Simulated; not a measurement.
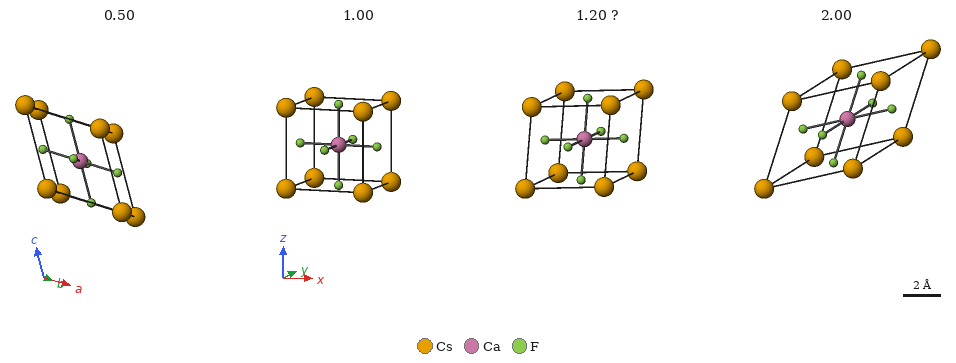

Solid CsCaF₃ (Pm-3m): the ratio of the cell's length along [111] to its lengths across, counted as 1 for the reference, is changed at fixed volume (a trigonal path), with the atoms kept at their fractional coordinates. x, y and z are the Cartesian axes of the input. A ball-and-stick model of the cell of the calculation, seen slightly off an axis.

These are results of an electronic-structure code, DFT PBEsol, scalar-relativistic, plane waves, PAW, not measurements. Settings: plane-wave cutoff 420 eV; k-point mesh 6 × 6 × 6; occupations gaussian; smearing width 0.05 eV; no spin polarisation. Energies (free energies at the smearing named) are counted from the cell as listed in its source, which wasn't relaxed.

```
axial ratio over its reference value  E − E(ref) (meV/atom)
                                0.50                   1155
                                0.60                    527
                                0.71                    219
                                0.85                     48
                                1.00                      0
                                1.20                      ?
                                1.41                    213
                                2.00                   1011
```

Question: Estimate the missing energy from the other rows, and compare with the calculation.

Answer: A straight line between the two neighbours gives 104 meV/atom. A cubic through the four nearest rows (0.85, 1.00, 1.41, 2.00) gives, with Lagrange weights, (−0.3478)(48) + (0.9561)(0) + (0.4134)(213) + (−0.0217)(1011) = 49 meV/atom. The calculation gives 59 meV/atom, so the cubic is 10 meV/atom too low and the straight line 45 meV/atom too high, as the curve bends upwards here.

The whole profile:

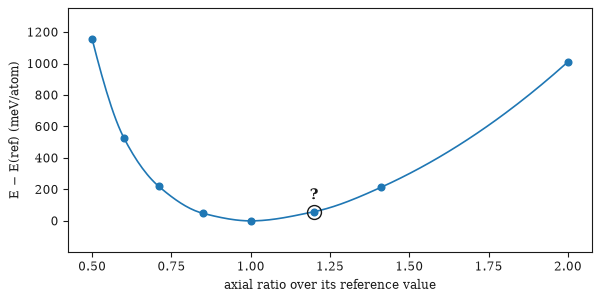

Time and hardware: 8 of the runs behind this (PBEsol single point; inputs of 5 atoms) took 2.9 to 7 s of wall time each (median 5 s), on one thread (processor not recorded). The program was a development build.
